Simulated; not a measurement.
Read the following structure.

```cif
data_structure
_symmetry_space_group_name_H-M 'P 1'
_symmetry_Int_Tables_number 1
_cell_length_a 6.2112
_cell_length_b 6.2112
_cell_length_c 6.2112
_cell_angle_alpha 90.000
_cell_angle_beta 90.000
_cell_angle_gamma 90.000
_cell_volume 239.62
loop_
_atom_site_label
_atom_site_type_symbol
_atom_site_fract_x
_atom_site_fract_y
_atom_site_fract_z
_atom_site_occupancy
In1 In 0.00000 0.00000 0.00000 1
Sb1 Sb 0.50000 0.00000 0.00000 1
In2 In 0.00000 0.50000 0.50000 1
Sb2 Sb 0.50000 0.50000 0.50000 1
In3 In 0.50000 0.00000 0.50000 1
Sb3 Sb 0.00000 0.00000 0.50000 1
In4 In 0.50000 0.50000 0.00000 1
Sb4 Sb 0.00000 0.50000 0.00000 1
```

What would you see if this were drawn?

Answer. Chemical formula InSb. It belongs to space group Fm-3m (No. 225) and has a face-centred cubic lattice. Type of structure: rock salt (NaCl type). The cell has 8 atoms, namely 4 In, 4 Sb. Each In atom has six Sb in an octahedral arrangement at 3.11 Å around it. Sb is surrounded by six In in an octahedral arrangement at 3.11 Å. The bonds build a three-dimensional framework.

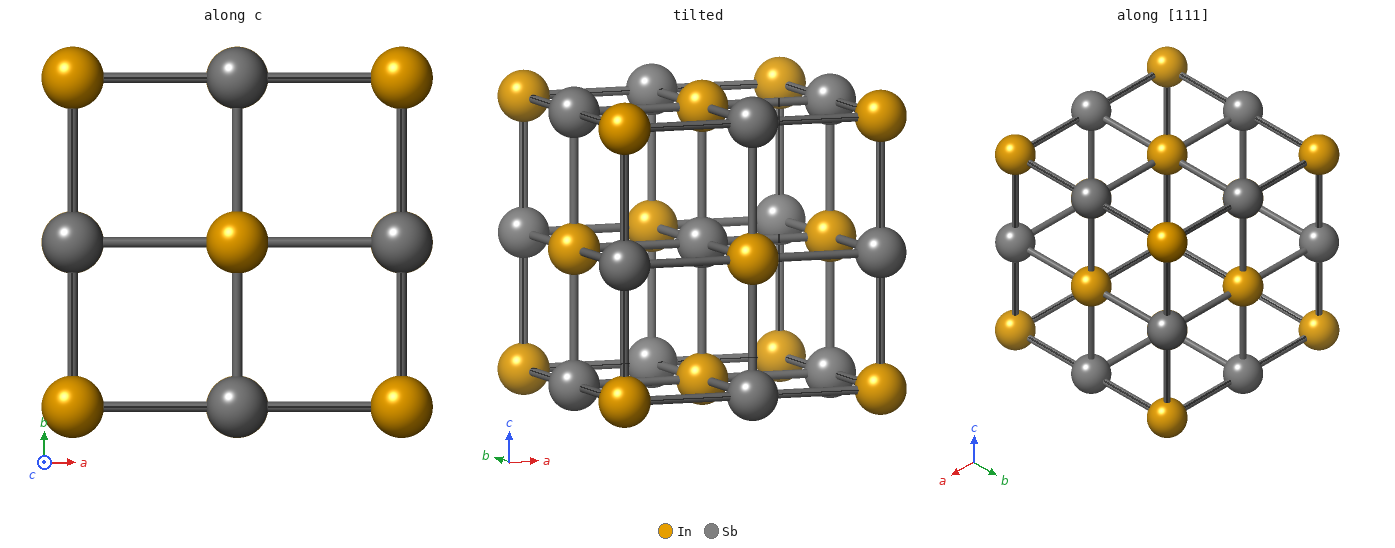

Shown here is a ball-and-stick view of the crystal, taken along the c axis, slightly off an axis and along [111]. The frame is the conventional unit cell; atoms at its boundary are shown with their periodic copies.

Provenance: a structure listed in the Materials Project. The cell was then strained or its atoms displaced on purpose. It was run through an electronic-structure code as a DFT input.

Run time: the PBE single point behind this (2 atoms in its input) took 3.6 s of wall time on one thread of Intel Xeon Platinum 8488C (Sapphire Rapids). Launch command: `dft run input.yaml --threads 1 --pin off --max-ram 2560MiB --backend cpu --events-out ev --progress --plain --runs-dir out`. The host was shared with other jobs. The program was a development build.
